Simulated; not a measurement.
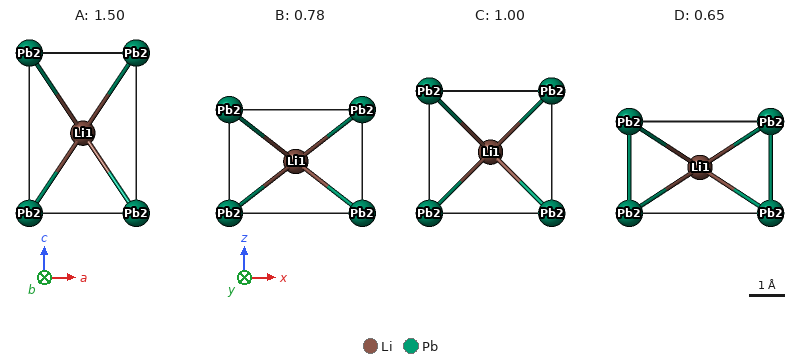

A scan of crystalline LiPb (Pm-3m): the ratio of the cell's length along z to its lengths across, counted as 1 for the reference, is changed at fixed volume (a tetragonal or Bain path), with the atoms kept at their fractional coordinates. x, y and z are the Cartesian axes of the input. Style: ball-and-stick. Shown: the cell of the calculation, repeated 1 × 2 × 1 with one cell outlined, along the b axis.

Level of theory: DFT r2SCAN, scalar-relativistic, plane waves, PAW. Settings: plane-wave cutoff 500 eV; k-point mesh 16 × 16 × 16; occupations gaussian; smearing width 0.15 eV; no spin polarisation. Energies (free energies at the smearing named) are counted from the cell as listed in its source, which wasn't relaxed.

### Order these geometries by energy, lowest first.

Lowest first: C (the relative ratio 1.00, 0 meV/atom), A (the relative ratio 1.50, 65 meV/atom), B (the relative ratio 0.78, 107 meV/atom), D (the relative ratio 0.65, 474 meV/atom). Over the whole scan: the lowest computed point lies at the relative ratio 1.00 (0 meV/atom). The distortion takes the space group from Pm-3m to P4/mmm. At the relative ratio 1.50 the cell of the drawing goes a 3.522 → 3.077 Å, b 3.522 → 3.077 Å, c 3.522 → 4.615 Å.

Time and hardware: 13 of the runs behind this (r2SCAN single point; inputs of 2 atoms) took 18 to 36 s of wall time each (median 32 s), on one thread of Arm Neoverse V1. Launch command: `dft run input.yaml --threads 1 --pin off --max-ram 2560MiB --backend cpu --events-out ev --progress --plain --runs-dir out`. The hosts were shared with other jobs. The program was a development build.
